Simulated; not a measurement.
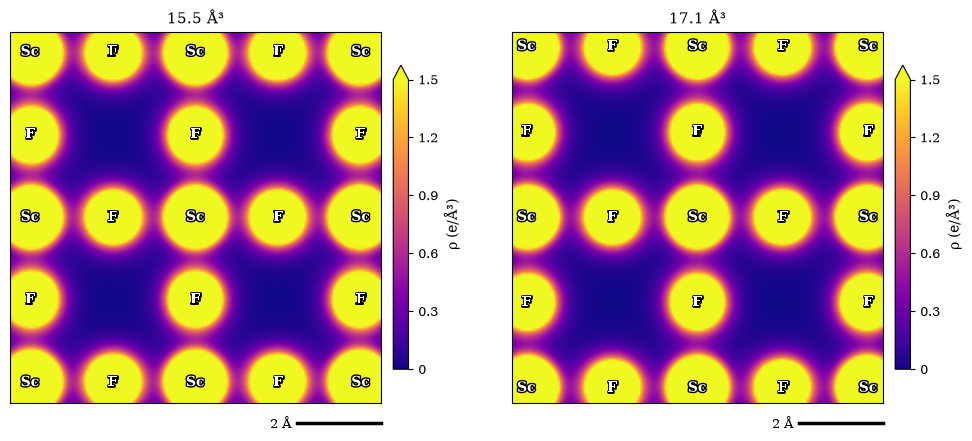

ScF3. The valence pseudo-density of cells scaled evenly to different volumes (given per atom above each panel), on the (010) plane of each (indices in the axes of the cell below), at one length scale and on one colour scale.

Level of theory: Kohn-Sham DFT of a periodic cell, rPW86-PBE with rVV10, built-in PAW.

The largest cell:

```yaml
crystal:
  lattice:
    - [4.09115, 0.00000, 0.00000]
    - [0.00000, 4.09115, 0.00000]
    - [0.00000, 0.00000, 4.09115]
  atoms:
    - { symbol: Sc, position: [0.00000, 0.00000, 0.00000] }
    - { symbol: F, position: [0.00000, 0.00000, 0.50000] }
    - { symbol: F, position: [0.00000, 0.50000, 0.00000] }
    - { symbol: F, position: [0.50000, 0.00000, 0.00000] }
```

| volume (Å³/atom) | Sc–F contact in the plane (Å) | ρ at its midpoint (e/Å³) | pressure (GPa) | gap on the mesh (eV) | 
| --- | --- | --- | --- | --- |
| 15.50 | 1.979 | 0.586 | 8.4 | 6.56 | 
| 16.47 | 2.020 | ? | ? | ? | 
| 17.12 | 2.046 | 0.488 | −2.0 | 6.03 | 

### Estimate the missing row, and compare with the calculation.

Over the known rows ln ρ falls by 2.73 per Å of Sc–F distance (the line through the two), which gives 0.524 e/Å³ at 2.020 Å; the calculation gives 0.523 e/Å³. For the pressure, a straight line in volume between the neighbouring rows gives 2.2 GPa; the calculation gives 1.5, lower because pressure rises ever faster on compression. For the gap on the mesh, a straight line in volume between the neighbouring rows gives 6.24 eV; the calculation gives 6.24.

Timing: 3 timed runs behind this (inputs of 4 atoms) took 1.8 to 1.9 s of wall time each, on 2 threads of Arm Neoverse V1. Launch command: `dft run input.yaml --threads 2 --pin off --max-ram 5120MiB --backend cpu --events-out ev --progress --plain --runs-dir out`. The hosts were shared, so the times are rough. The program was a development build.
